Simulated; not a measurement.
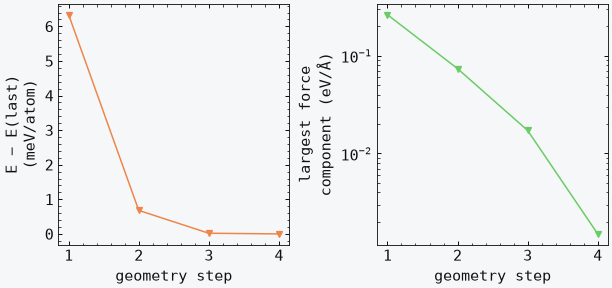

History of a geometry optimisation. NiSbSe (P2_13, 12 atoms in the cell); DFT PBE, scalar-relativistic, plane waves, PAW; cutoff 420 eV, 6×6×6 k-mesh, Gaussian smearing of 0.1 eV. Only the atoms move.

The optimisation met its thresholds at geometry 4, counting the start as the first. The energy fell by about 6.3 meV/atom from the first step to the last. The largest force component goes from about 0.26 eV/Å at the start to 1.5 × 10⁻³ eV/Å at the end.

Run time: the PBE relaxation behind this (12 atoms in its input) took 2.7 min of wall time on 2 threads of Arm Neoverse V2. The host was shared, so the time is rough. The program was a development build.
